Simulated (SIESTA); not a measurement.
# Cd$_{2}$TeSe: 7 runs along one coordinate

System: Cd$_{2}$TeSe (4 atoms in the cell).
Method: Kohn-Sham DFT of a periodic cell, PBE, PseudoDojo 0.4 standard, converted to PSML, no spin polarisation (SIESTA 5.4.2).

The 7 runs differ only in the geometry, by an even scaling of the cell at fixed fractional positions. The structure derives from a Materials Project entry.

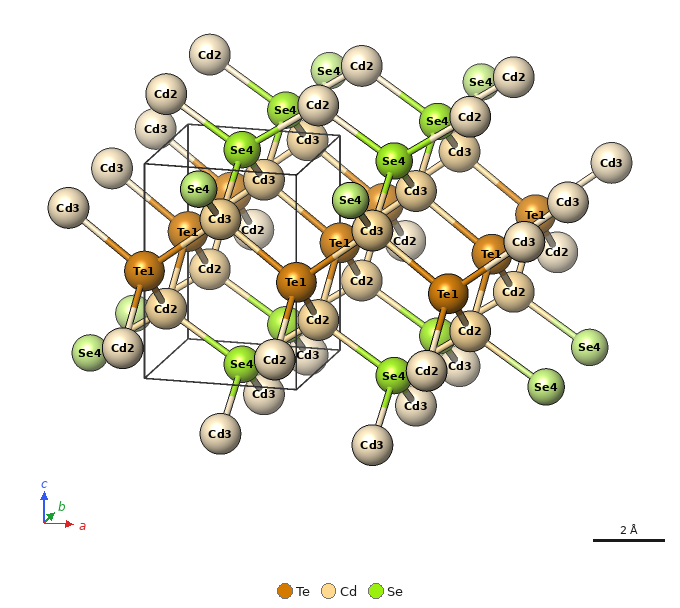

Figure 1. The structure of run 4 (ball-and-stick view of the cell of the calculation, repeated 2 × 2 × 1, seen slightly off an axis; neighbours outside the cell are drawn fainter; atoms are numbered from 1 in the order of the input). An atom can appear more than once, as a periodic image.

**Input of run 4**
```
SystemName                      Cd2TeSe
SystemLabel                     Cd2TeSe
NumberOfSpecies                 3
NumberOfAtoms                   4
%block ChemicalSpeciesLabel
  1  52 Te
  2  48 Cd
  3  34 Se
%endblock ChemicalSpeciesLabel

LatticeConstant                 1.0 Ang
%block LatticeVectors
     4.4998524900     0.0000000000     0.0000000000
     0.0000000000     4.4998524900     0.0000000000
     0.0000000000     0.0000000000     6.3264333400
%endblock LatticeVectors
AtomicCoordinatesFormat         Fractional
%block AtomicCoordinatesAndAtomicSpecies
     0.0000000000     0.0000000000     0.5000000000  1  Te
     0.0000000000     0.5000000000     0.2323151000  2  Cd
     0.5000000000     0.0000000000     0.7676849000  2  Cd
     0.5000000000     0.5000000000     0.0000000000  3  Se
%endblock AtomicCoordinatesAndAtomicSpecies

%block kgrid.MonkhorstPack
    6   0   0  0.0
    0   6   0  0.0
    0   0   4  0.0
%endblock kgrid.MonkhorstPack
XC.Functional                   GGA
XC.Authors                      PBE
PAO.BasisSize                   DZP
PAO.EnergyShift                 0.003 Ry
Mesh.Cutoff                     800 Ry
OccupationFunction              FD
ElectronicTemperature           0.05 eV
MaxSCFIterations                120
SCF.MustConverge                false
SCF.Mixer.Method                Pulay
SCF.Mixer.Weight                0.25
SCF.Mixer.History               8
SCF.DM.Tolerance                5.0e-05
SCF.H.Tolerance                 1.0e-03 eV
WriteForces                     true
Charge.Mulliken                 end
Charge.Hirshfeld                end
Charge.Voronoi                  end
SaveRho                         true
SaveElectrostaticPotential      true
%block PAO.Basis
  Te 4
  n=5 0 2
    5.635 0.000
  n=5 1 2
    7.297 0.000
  n=4 2 2
    3.260 0.000
  n=5 2 1
    7.297
  Cd 5
  n=4 0 2
    2.625 0.000
  n=5 0 2
    7.565 0.000
  n=4 1 2
    2.973 0.000
  n=5 1 1
    7.565
  n=4 2 2
    4.575 0.000
  Se 4
  n=4 0 2
    5.139 0.000
  n=4 1 2
    6.735 0.000
  n=3 2 2
    2.657 0.000
  n=4 2 1
    6.735
%endblock PAO.Basis
```

Command:
```bash
siesta Cd2TeSe.fdf > Cd2TeSe.out 2>&1
```

Run 3 has the same physical settings and fractional positions; its lattice vectors (Å) are:
```
   4.469651    0.000000    0.000000
   0.000000    4.469651    0.000000
   0.000000    0.000000    6.283973
```

**Results, with one run withheld**

| run | volume per atom (Å³) | free energy per atom, from the lowest run given (meV) | pressure (GPa) | gap on the mesh (eV) |
| --- | --- | --- | --- | --- |
| 1 | 30.104 | 32.82 | 4.29 | 0.83 |
| 2 | 30.744 | 18.16 | 3.08 | 0.77 |
| 3 | 31.385 | ? | ? | ? |
| 4 | 32.025 | 2.08 | 0.99 | 0.66 |
| 5 | 32.666 | 0.00 | 0.12 | 0.60 |
| 6 | 33.306 | 1.07 | −0.63 | 0.55 |
| 7 | 33.947 | 5.00 | −1.33 | 0.49 |

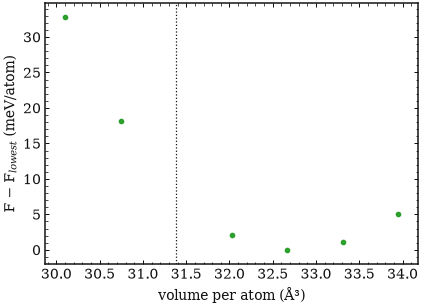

Figure 2. Free energy per atom of the runs given; the dotted line marks run 3.

Estimate the energy of run 3 from the others.

A cubic polynomial in V^(−2/3) (the Birch–Murnaghan form), fitted to the 6 runs given, misses them by at most 0.08 meV per atom. With x = V^(−2/3) − 0.09904 Å⁻², it reads F = 1.8133 + 2758.3 x + 1.0147e+06 x² + 5.738e+06 x³ (meV per atom). At run 3 it gives 8.05 meV per atom, and the run itself gives 8.02. The slope of the fit gives a pressure −dF/dV of 1.97 GPa there, and the run prints 2.00 GPa. The fit has its minimum at 32.764 Å³ per atom, where V d²F/dV² gives 41.1 GPa. Cell shape and fractional positions are held, so this is the stiffness under even scaling; the relaxed bulk modulus wasn't computed. The gap on the mesh goes, without turning, from 0.83 eV in run 1 to 0.49 eV in run 7; run 3 has 0.72 eV. These are gaps of this functional on this mesh, which can miss the band edges; they aren't the measured gap.

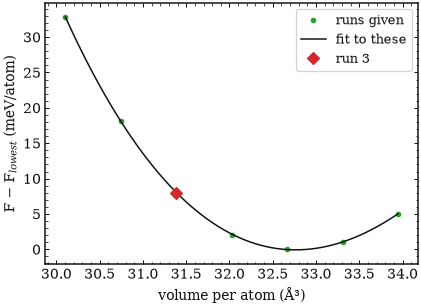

Figure 3. The fit and the withheld run.

**Some lines of the output (run 3)**
```
[...]
outcell: Cell volume (Ang**3)        :    125.5398
stepf: Fermi-Dirac step function
siesta: Etot    =    -15691.727807
siesta: FreeEng =    -15691.727807
        iscf     Eharris(eV)        E_KS(eV)     FreeEng(eV)     dDmax    Ef(eV) dHmax(eV)
siesta: E_KS(eV) =           -15694.6086
siesta: E_KS - E_eggbox =    -15694.6086
siesta: Etot    =    -15694.608602
siesta: FreeEng =    -15694.608619
siesta:         Fermi =      -4.134969
siesta: Cell volume =        125.539839 Ang**3
    Orbital volume contribution        =           3.415450 eV
```

Notes: Points of doubt noted for this run: mulliken charges of long orbitals. With a small basis of atomic orbitals these values can differ much from converged plane-wave results.

Run times: 7 timed runs behind this (PBE single point; inputs of 4 atoms) took 60 to 66 s of wall time each (median 63 s), on one thread of Intel Xeon 6975P-C (Granite Rapids). The hosts were shared with other jobs, which can slow a run.
